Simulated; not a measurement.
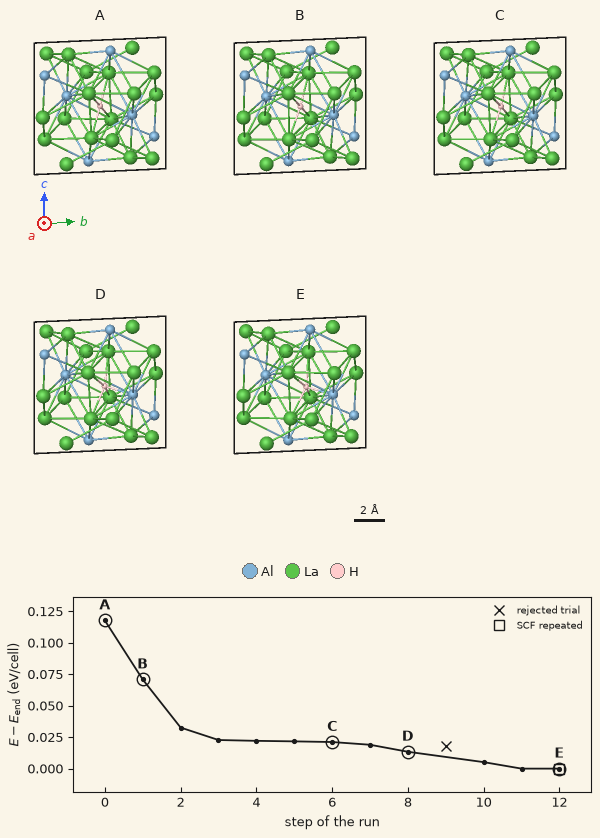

Frames of a relaxation of a defect cell of composition La₁₈Al₆H, marked on the history of the run. A ball-and-stick model of the cell of the calculation (origin shifted), seen along the a axis.

Atoms near the defect were shaken at random by about 0.05 Å in each direction, so part of the fall in energy undoes that.

These are results of an electronic-structure code, DFT PBE, scalar-relativistic, plane waves, PAW, not measurements.

Input file:
```yaml
crystal:
  lattice:
    - [3.6108868782, -6.2542395334, 5.4717652193]
    - [3.6108868782, 6.2542395334, 5.4717652193]
    - [-7.2217737564, 0.0, 5.4717652193]
  atoms:
    - { symbol: Al, position: [0.25, 0.5833333333, 0.9166666667] }
    - { symbol: Al, position: [0.5846022918, 0.9174330698, 0.2542023235] }
    - { symbol: Al, position: [0.9166666667, 0.25, 0.5833333333] }
    - { symbol: Al, position: [0.7413579111, 0.4156199675, 0.0874836139] }
    - { symbol: Al, position: [0.0833333333, 0.75, 0.4166666667] }
    - { symbol: Al, position: [0.4166666667, 0.0833333333, 0.75] }
    - { symbol: La, position: [0.0686827228, 0.4313172772, 0.25] }
    - { symbol: La, position: [0.4020160561, 0.7646506106, 0.5833333333] }
    - { symbol: La, position: [0.7313121655, 0.1062288665, 0.9267828621] }
    - { symbol: La, position: [0.9166666667, 0.7353493894, 0.0979839439] }
    - { symbol: La, position: [0.25, 0.0686827228, 0.4313172772] }
    - { symbol: La, position: [0.5833333333, 0.4020160561, 0.7646506106] }
    - { symbol: La, position: [0.7646506106, 0.5833333333, 0.4020160561] }
    - { symbol: La, position: [0.0979839439, 0.9166666667, 0.7353493894] }
    - { symbol: La, position: [0.4277321145, 0.2572314823, 0.0624144224] }
    - { symbol: La, position: [0.9313172772, 0.5686827228, 0.75] }
    - { symbol: La, position: [0.2646506106, 0.9020160561, 0.0833333333] }
    - { symbol: La, position: [0.6011033968, 0.2385391693, 0.4163969279] }
    - { symbol: La, position: [0.0833333333, 0.2646506106, 0.9020160561] }
    - { symbol: La, position: [0.4166666667, 0.5979839439, 0.2353493894] }
    - { symbol: La, position: [0.75, 0.9313172772, 0.5686827228] }
    - { symbol: La, position: [0.2353493894, 0.4166666667, 0.5979839439] }
    - { symbol: La, position: [0.5686827228, 0.75, 0.9313172772] }
    - { symbol: La, position: [0.9025341396, 0.0867341681, 0.2659002814] }
    - { symbol: H, position: [0.6693822097, 0.1708339325, 0.1672991769] }
basis:
  ecutwfc: 420
  xc_grid: 2
kpoints:
  mp_grid: { grid: [3, 3, 3], shift: [0.0, 0.0, 0.0] }
hamiltonian:
  xc: pbe
scf:
  occupations: { method: gaussian, width: 0.05 }
output:
  forces: true
  stress: false
  eigenvalues: true
  write_density: true
  write_potential: true
  elf: true
  volumetric_format: npy
relax:
  adjacent_minimum: "off"
  f_tol: 0.03
  max_steps: 40
```

Run as
```bash
dft run input.yaml --threads 8 --pin off --max-ram 14336MiB --backend cpu --events-out ev --progress --plain --runs-dir out
```

What happens along the run?

H25 moves most: 0.48 Å along [1 3 −1]. Largest moves by element: H 0.48 Å, La 0.12 Å, Al 0.11 Å. The lattice vectors keep their values. Some distances before and after: Al4–H25 2.410 → 2.030 Å, Al4–La16 3.683 → 3.478 Å, Al4–La9 3.226 → 3.369 Å, La9–H25 2.320 → 2.439 Å. Among the angles between lasting bonds that change: La9–H25–La18 179.1° → 156.5°, La15–H25–La18 95.2° → 90.9°, La18–H25–La24 85.4° → 82.1°. Over 10 accepted moves (12 points after the start) the energy falls by 0.118 eV per cell of the calculation. Largest force component: 0.42 eV/Å at the start, 0.024 eV/Å at the end. The line search rejected the trial step at point 9 of the run, counted from 0. 1 step only repeated the SCF at the same geometry. The forces were under the threshold at step 4, but the run went on from there. Cost: 5.8 min on 8 threads of Intel(R) Xeon(R) Platinum 8259CL CPU @ 2.50GHz (Skylake/Cascade Lake), with other jobs on the host, peak memory 4.7 GiB. From step 0 to 1: La9 moves most (0.19 Å), energy −46.9 meV per cell of the calculation. From step 1 to 6: La9 moves most (0.10 Å), energy −49.7 meV per cell of the calculation. From step 6 to 8: H25 moves most (0.29 Å), energy −7.7 meV per cell of the calculation. From step 8 to 12: H25 moves most (0.13 Å), energy −13.4 meV per cell of the calculation.

```csv
step,"E − E(0), meV/atom","largest force component, eV/Å",note
0,0.00,0.4189,
1,-1.88,0.3440,
2,-3.41,0.0784,
3,-3.80,0.0378,
4,-3.83,0.0197,
5,-3.84,0.0151,
6,-3.87,0.0221,
7,-3.95,0.0465,
8,-4.17,0.0756,
9,-4.00,0.0963,rejected
10,-4.50,0.0661,
11,-4.71,0.0239,
12,-4.71,0.0239,"same geometry, SCF repeated"
```
